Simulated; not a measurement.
## Electronic structure of TaN in real space

Input

```
crystal:
  lattice:
    - [0.0, 2.179, 2.179]
    - [2.179, 0.0, 2.179]
    - [2.179, 2.179, 0.0]
  atoms:
    - { symbol: Ta, position: [0.5028682882, 0.5028682882, 0.4971317118] }
    - { symbol: "N", position: [0.0, 0.0, 0.0] }
basis:
  ecutwfc: 420
kpoints:
  mp_grid: { grid: [18, 18, 18] }
hamiltonian:
  xc: pbe
scf:
  occupations: { method: gaussian, width: 0.15 }
output:
  forces: true
  stress: true
  eigenvalues: true
  write_density: true
  write_potential: true
  elf: true
  volumetric_format: npy
```

Launched as:

```sh
dft run input.yaml --threads 1 --pin off --max-ram 2560MiB --backend cpu --events-out ev --progress --plain --runs-dir out
```

Below, planes, directions and counts refer to the conventional cell (a = 3.08 Å, b = 3.08 Å, c = 4.36 Å, α = 90.00°, β = 90.00°, γ = 90.00°).

Space group I4mm; changed on purpose from its base cell (all Ta atoms moved +0.013 Å, as atom 1 along Cartesian [0 0 1]); computed pressure about 15 GPa in this cell.

Method: DFT PBE, scalar-relativistic, plane waves, PAW.

The density is the valence pseudo-density of a PAW calculation; it isn't the true density close to the nuclei.

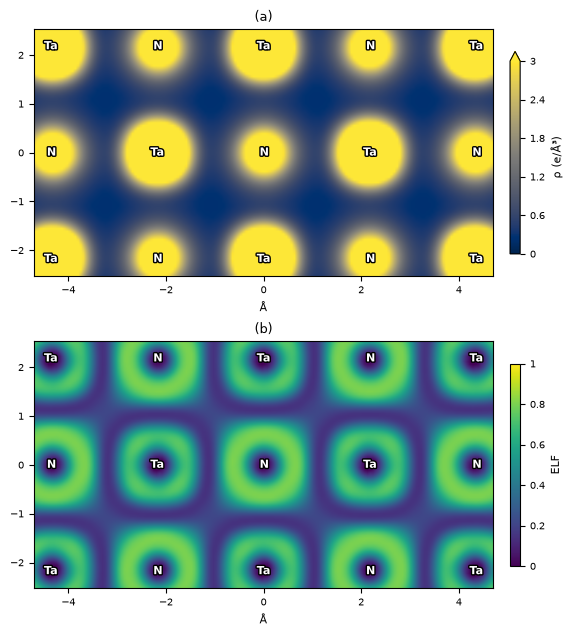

Figure 1. (a) valence charge density (pseudo); (b) electron localisation function on the (110) plane of the conventional cell.

Q: What do the fields say about this system?

A: The section cuts through Ta and N sites.
Ta–N (2.17 Å): the density is about 0.58 e/Å³ at the midpoint; the ELF peaks at about 0.80 in the valence shell of N, 0.6 Å from its nucleus, and is about 0.15 at the midpoint; no shared electron pair shows on this line.
Ta–Ta (3.08 Å): the density is about 0.25 e/Å³ at the midpoint; the ELF is about 0.20 at the midpoint; no shared electron pair shows on this line.
Between the atoms the lowest density in this plane is 0.24 e/Å³.
The features right at Ta lie inside the PAW spheres, where the map follows smoothed inner orbitals and isn't to be read closely.

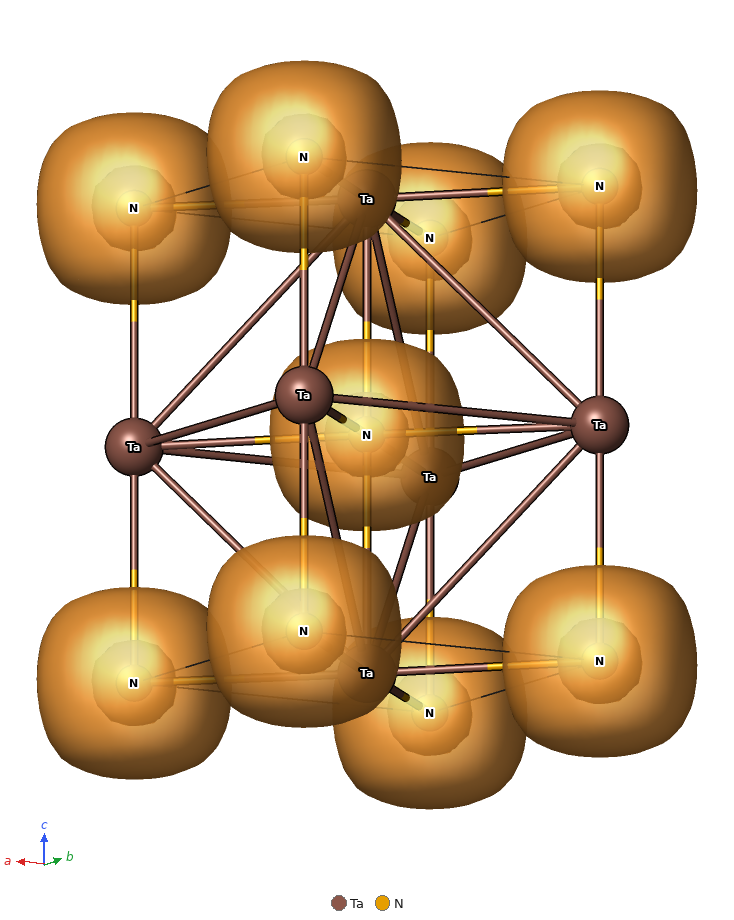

Figure 2. Isosurface of the ELF at 0.6 (orange), seen at an oblique angle. Core shells and regions of very low density are left out. Sticks mark near contacts.

Q: Where are the electrons localised?

A: At this value the surface marks out two regions wrapped around N (the valence shell of each), counted in one cell of 4 atoms. Regions shared between cells count once.

Q: Metal or insulator at this level of theory?

A: It has no gap at the Fermi level in this calculation; for some compounds with open d or f shells that is a failure of the functional, or of the magnetic order tried, and not a property.

The PBE single point behind this (2 atoms in its input) took 19 s (wall time) on one thread of Intel Xeon Platinum 8488C (Sapphire Rapids), with a peak memory of 0.5 GiB. The host was shared with other jobs. The program was a development build.
